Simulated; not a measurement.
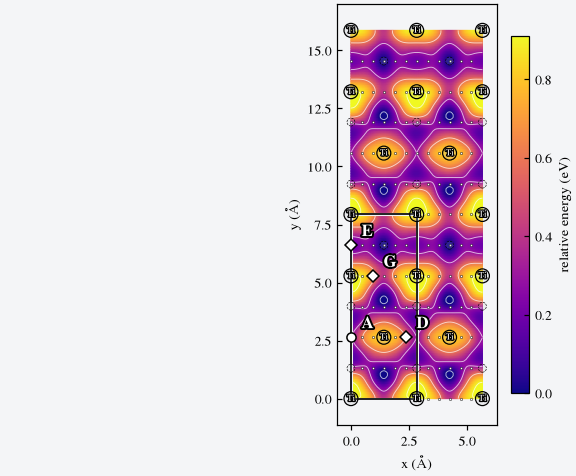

Cl on a Ti(110) slab cut from the P6/mmm phase, its upper half relaxed before the scan (9 atoms of substrate and one adsorbate in a 1 × 1 cell). 
- Cl is moved over the surface cell; relaxed at each place: the height of the adsorbate's atoms; substrate rigid; the origin of the map has the adsorbate above Ti8.
- Places are given modulo a cell vector. The map is drawn in real space over the plane of the surface.
- The grid has 6 × 6 points; 16 points were computed and 20 follow by symmetry.
- Energies: eV, counted from the lowest grid point.
- With one adsorbate in each 1 × 1 cell, its nearest image is 2.8 Å away, so neighbouring adsorbates interact.
- Computed with DFT PBE, scalar-relativistic, plane waves, PAW. Settings: cutoff 420 eV, k-mesh 9×4×1, gaussian smearing 0.1 eV, no spin polarisation.

Drawn: a smooth colour map with a few white contour lines, dots at the grid points, labelled circles for the atoms of the top layer and small ones for the second layer, the outline of one cell of the 2 × 2 shown, lettered points. Between grid points the surface is interpolated.

> Is G the lowest point of the computed grid?

No. G lies 0.68 eV above the lowest grid point, which is at a fourfold hollow over a second-layer Ti atom, (3/6, 5/6) of the cell vectors.

> What kind of point is each of A, E: minimum, saddle, maximum or slope?

A: saddle point; E: minimum. (In these two coordinates alone; a stationary point may lie a little off the grid point.)

> Rank the lettered points by energy, lowest first.

E (0.19 eV), A (0.30 eV), D (0.58 eV), G (0.68 eV).

PAW datasets: the set soft_1.

Cost: a run of the calculation behind this (10 atoms in its input) took 7.3 min on 4 threads of Intel Xeon 6975P-C (Granite Rapids). Launch command: `dft run input.yaml --threads 4 --pin off --max-ram 12288MiB --backend cpu --events-out ev --progress --plain --runs-dir out`. The host was shared, so the time is rough. The program was a development build.
